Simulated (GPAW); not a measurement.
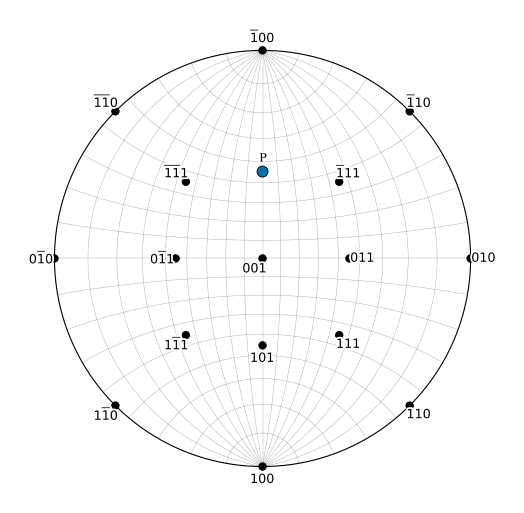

Crystal: TbCu, an entry of the Crystallography Open Database, as set up for an electronic-structure calculation. Stereographic projection of plane normals (upper hemisphere) centred on (0 0 1). The drawing is computed from the coordinates (standard cell, symmetry found to 0.002 Å).

a = 3.457 Å, b = 3.457 Å, c = 3.498 Å, α = 90.00°, β = 90.00°, γ = 90.00°.

**Index the pole marked P.**

P is (−1 0 1), 45.3° from the centre.

**What is the angle between the normals of (−1 1 1) and (1 0 0), and what are their d_hkl = 1/|g|?**

125.4°; d = 2.004 Å and 3.457 Å.

Time and hardware: the PBE single point behind this (2 atoms in its input) took 2.8 min of wall time on one thread of Intel Xeon 6975P-C (Granite Rapids). The host was shared with other jobs.
